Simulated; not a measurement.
Ge

Input

```
crystal:
  lattice:
    - [4.9289, 2.8457017418, 2.1684]
    - [-4.9289, 2.8457017418, 2.1684]
    - [0.0, -5.6914034836, 2.1684]
  atoms:
    - { symbol: Ge, position: [0.7160372198, 0.7160372198, 0.7160372198] }
    - { symbol: Ge, position: [0.2839627802, 0.2839627802, 0.2839627802] }
    - { symbol: Ge, position: [0.0289443365, 0.7253625346, 0.5322921793] }
    - { symbol: Ge, position: [0.5322921793, 0.0289443365, 0.7253625346] }
    - { symbol: Ge, position: [0.7253625346, 0.5322921793, 0.0289443365] }
    - { symbol: Ge, position: [0.9710556635, 0.2746374654, 0.4677078207] }
    - { symbol: Ge, position: [0.4677078207, 0.9710556635, 0.2746374654] }
    - { symbol: Ge, position: [0.2746374654, 0.4677078207, 0.9710556635] }
basis:
  ecutwfc: 420
kpoints:
  mp_grid: { grid: [9, 9, 9] }
hamiltonian:
  xc: lda
  pseudopotentials: { kind: paw, paw: { folder: soft_1 } }
scf:
  occupations: { method: gaussian, width: 0.15 }
output:
  forces: true
  stress: true
  eigenvalues: true
  write_density: true
  write_potential: true
  elf: true
  volumetric_format: npy
```

Launched as:

```sh
dft run input.yaml --threads 4 --pin off --max-ram 8192MiB --backend cpu --events-out ev --progress --plain --runs-dir out
```

Below, planes, directions and counts refer to the conventional cell (a = 9.86 Å, b = 9.86 Å, c = 6.51 Å, α = 90.00°, β = 90.00°, γ = 120.00°).

Space group R-3; a cell that goes back to a database of computed crystals (as listed there, or changed since), not necessarily the ambient phase; not relaxed (largest force 0.8 eV/Å); computed pressure about −7 GPa in this cell; PAW files of the earlier set (soft_1).

Level of theory: DFT LDA, scalar-relativistic, plane waves, PAW.

Predict the valence pseudo-density and electron localisation function between the atoms.

Answer. Ge–Ge (2.49 Å): the density is about 0.46 e/Å³ at the midpoint; the ELF peaks at about 0.70 between the atoms.

Metal or insulator at this level of theory?

Answer. It is metallic or semimetallic at this level of theory: no gap opens.

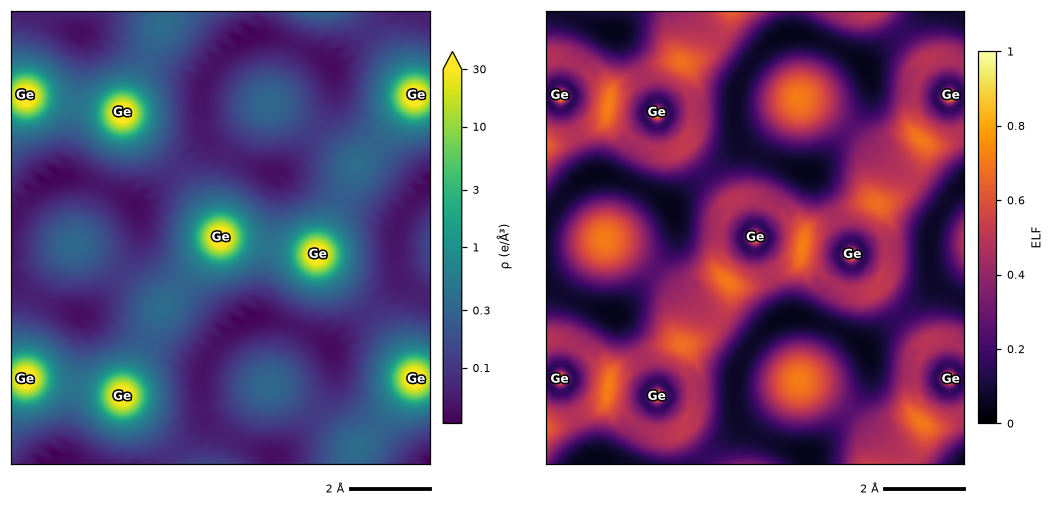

Computed valence pseudo-density and electron localisation function on the (011̄) plane of the conventional cell, in this order. 

Cost: the LDA single point behind this (8 atoms in its input) took 9.2 s of wall time on 4 threads of AMD EPYC 9R45 (Zen 5), with a peak memory of 1.3 GiB. The host was shared with other jobs. The program was a development build.
